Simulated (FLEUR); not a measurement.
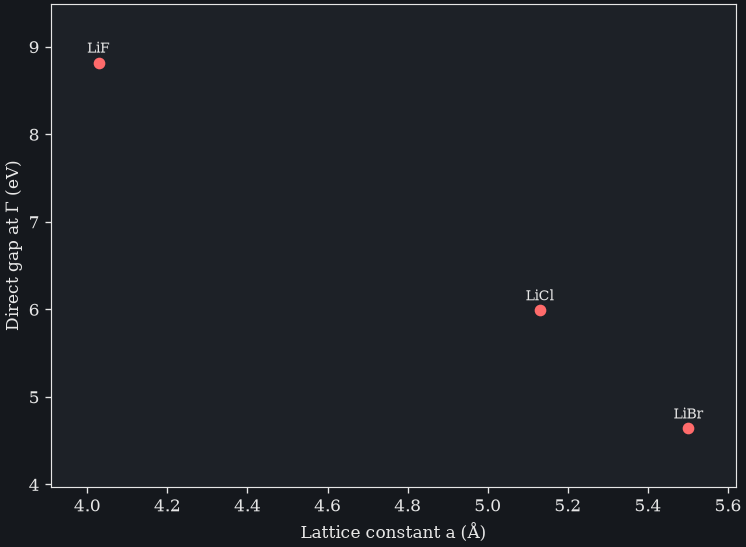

Direct gap at Γ, for three rocksalt crystals against the lattice constant, each in its database cell. All by FLEUR with LDA, without spin-orbit coupling, no moments; potentials: all-electron.

**How does the value at Γ change from F to Br?**

LiF 8.82, LiCl 5.99 and LiBr 4.64 eV: it falls at each step to the heavier element.

| compound | a (Å) | k mesh | Γ (eV) |
| --- | --- | --- | --- |
| LiF | 4.028 | 11×11×11 | 8.82 |
| LiCl | 5.130 | 9×9×9 | 5.99 |
| LiBr | 5.501 | 8×8×8 | 4.64 |

LDA, GGA and most meta-GGA functionals understate gaps. LiBr: spin-orbit coupling is left out, which matters for Br. The cells aren't all at rest for this functional, so they lie at different pressures.

Cost: 3 timed runs behind this (inputs of 2 atoms) took 10 to 33 s of wall time each, on one thread of Arm Neoverse V1 or Arm Neoverse V2. The hosts were shared with other jobs.
